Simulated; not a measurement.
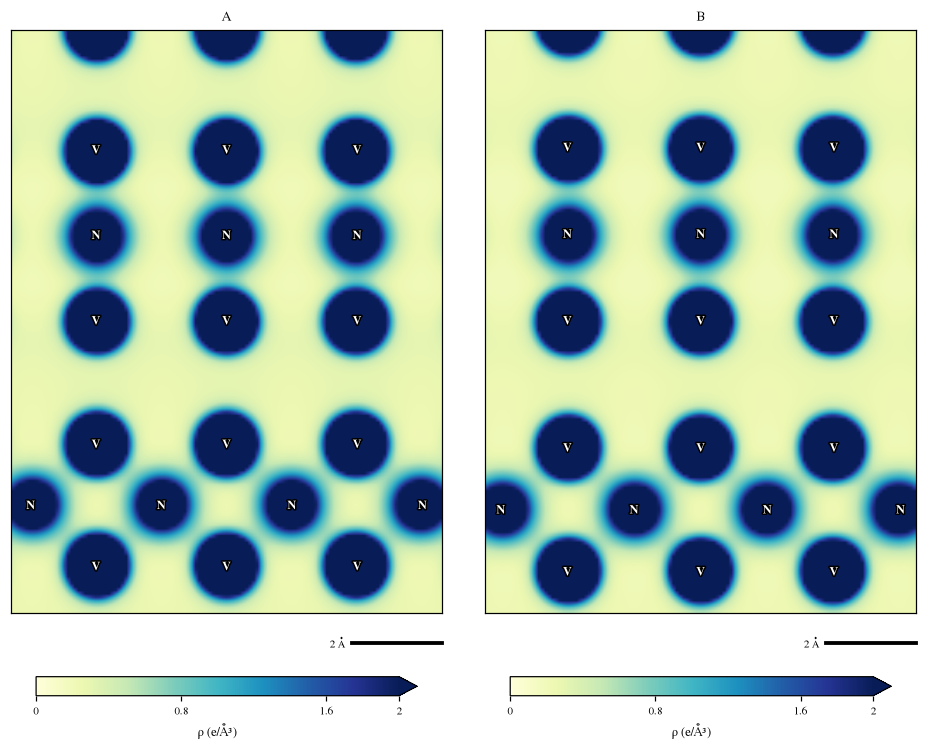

V8N. The valence pseudo-density of two cells that differ in size, on the (110) plane of each (indices in the axes of the calculation cell), at one length scale and on one colour scale; one has 11.6 and the other 12.4 Å³ an atom.

Space group P4₂/mnm; a cell that goes back to a database of computed crystals (as listed there, or changed since), not necessarily the ambient phase; computed without spin polarisation.

Computed with DFT r2SCAN, scalar-relativistic, plane waves, PAW.

The larger cell:

```
CELL_PARAMETERS angstrom
8.67145 0.00000 0.00000
0.00000 8.67145 0.00000
0.00000 0.00000 2.96306
ATOMIC_POSITIONS crystal
V 0.84287 0.15713 0.50000
V 0.15713 0.84287 0.50000
V 0.65713 0.65713 0.00000
V 0.34287 0.34287 0.00000
V 0.38769 0.61231 0.50000
V 0.61231 0.38769 0.50000
V 0.11231 0.11231 0.00000
V 0.88769 0.88769 0.00000
V 0.88497 0.62656 0.50000
V 0.11503 0.37344 0.50000
V 0.61503 0.12656 0.00000
V 0.38497 0.87344 0.00000
V 0.62656 0.88497 0.50000
V 0.37344 0.11503 0.50000
V 0.12656 0.61503 0.00000
V 0.87344 0.38497 0.00000
N 0.00000 0.00000 0.50000
N 0.50000 0.50000 0.00000
```

The smaller cell: a = 8.493 Å, b = 8.493 Å, c = 2.904 Å, α = 90.00°, β = 90.00°, γ = 90.00°.

Question: Which is the denser cell? Describe the effect of the change.

Answer: Panel A is the smaller cell, by 6 % in volume. From the larger cell to the smaller, the shortest V–N contact goes from 1.93 to 1.90 Å, and the density at its midpoint from 0.77 to 0.82 e/Å³; the pressure goes from 0.0 to 15 GPa.

Wall-clock times with 18 atoms in the input: r2SCAN single point, 2.2 min; r2SCAN fixed-volume relaxation, 2.8 min. They ran on 4 threads of virtual AMD Turin (Zen 5). Launch command: `dft run input.yaml --threads 4 --pin off --max-ram 10240MiB --backend cpu --events-out ev --progress --plain --runs-dir out`. Each time covers all that its run computed. The hosts were shared, so the times are rough. The program was a development build.
